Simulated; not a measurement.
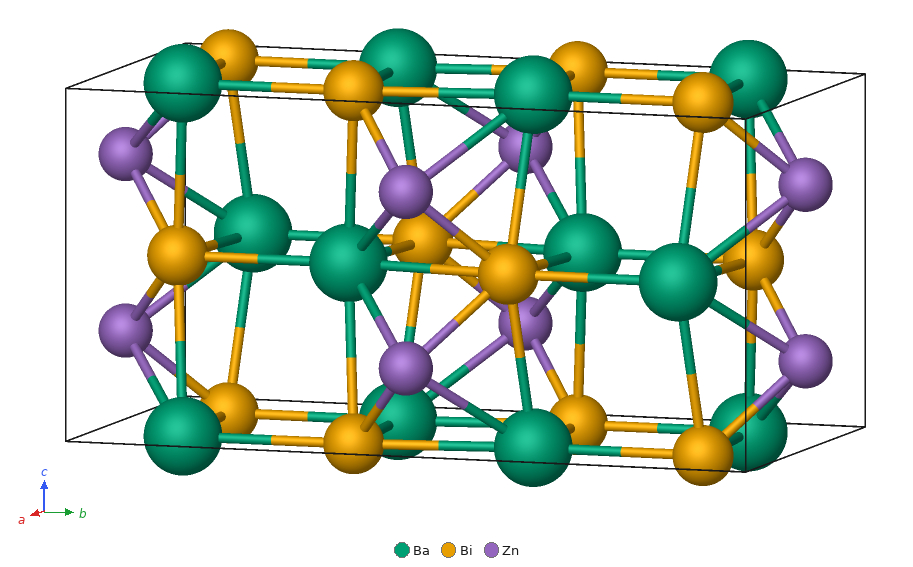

The crystal in a ball-and-stick representation, seen slightly off an axis. The conventional unit cell is drawn as a box. Cell: a = 7.24 Å, b = 14.25 Å, c = 7.05 Å, α = 90.00°, β = 90.00°, γ = 90.00°.

Where the cell comes from: a measured structure from the Crystallography Open Database, scaled to 98.5 % of the listed volume. No relaxation was applied. A calculation with the program used it as input.

Describe the crystal.

The compound is Ba₂ZnBi₂. The structure has Ibam (No. 72) symmetry and a body-centred orthorhombic lattice. Content of the cell: 8 Ba, 4 Zn, 8 Bi (Z = 4). Ba is linked to six Bi and two Zn (about 3.6 to 3.7 Å to Bi, 3.4 Å to Zn). Each Bi has six Ba and two Zn (about 3.6 to 3.7 Å to Ba, 2.8 Å to Zn). Around each Zn lie four Ba and four Bi in a distorted cubic arrangement (about 3.4 Å to Ba, 2.8 Å to Bi). With all bonds counted the structure is a three-dimensional framework. Leaving out the bonds to Ba, what remains is ZnBi2 chains along [001].

Method used: DFT, PAW plane waves, r2SCAN. It ran with 500 eV cutoff, k-points about 0.25 Å⁻¹ apart, Gaussian smearing of 0.027 eV, no spin polarisation.

Predict the gap.

A semiconductor at this level, with a gap of 0.41 eV on the k-mesh.

List the Bader charges.

Ba +1.27 e; Zn +0.10 e; Bi -1.32 e.

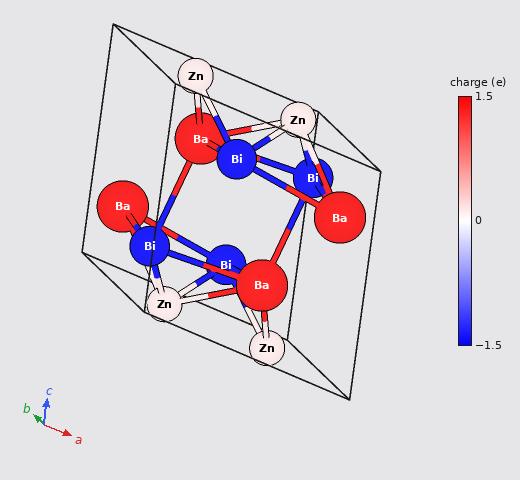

The atoms coloured by those charges. The run's cell of 10 atoms is drawn in a reduced setting, so axes and origin can differ from the first picture.

Has the structure come to rest?

No. The largest force is 0.08 eV/Å, on Bi. The pressure is 1.4 GPa, so the cell would expand.

Run time: the run behind this (10 atoms in its input) took 3.5 min (wall time) on one thread (processor not recorded). The program was a development build.
